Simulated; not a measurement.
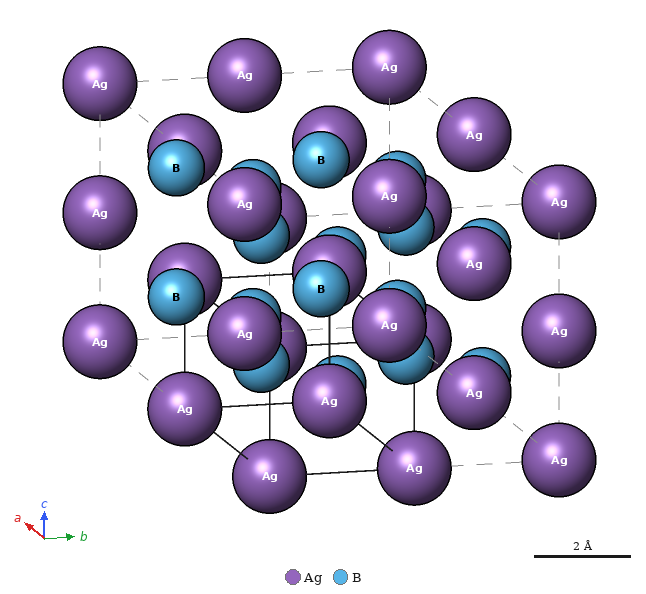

The structure above is drawn in spheres-only style and viewed from a general direction. A 2×2×2 array of cells is drawn; the conventional unit cell has the solid edges. Cell: a = 3.039 Å, b = 3.039 Å, c = 3.283 Å, α = 90.00°, β = 90.00°, γ = 120.00°.

Explain the picture.

The stoichiometry is AgB2. The structure has P6/mmm (No. 191) symmetry and a primitive hexagonal lattice. In terms of structure types, this is AlB₂ type. It has 3 atoms to the cell (1 Ag, 2 B). Each Ag is bonded to twelve B at about 2.4 Å. About every B there are six Ag and three B (about 2.4 Å to Ag, 1.8 Å to B). Some metal-metal contacts may not be counted.

It derives from a structure as deposited in the Crystallography Open Database. The cell was then strained or its atoms displaced on purpose. The program was used for an electronic-structure calculation on it.

At this level of theory the run's own cell isn't at rest (compressed, at 33 GPa), so its distances can differ from those at equilibrium, the more so the softer the solid.

The run behind this (3 atoms in its input) took 6.6 s of wall time on one thread of Arm Neoverse V1, with a peak memory of 0.39 GiB. The command was `dft run input.yaml --threads 1 --pin off --max-ram 4096MiB --backend cpu --events-out ev --progress --plain --runs-dir out`. The host was shared, so the time is rough. The program was a development build.
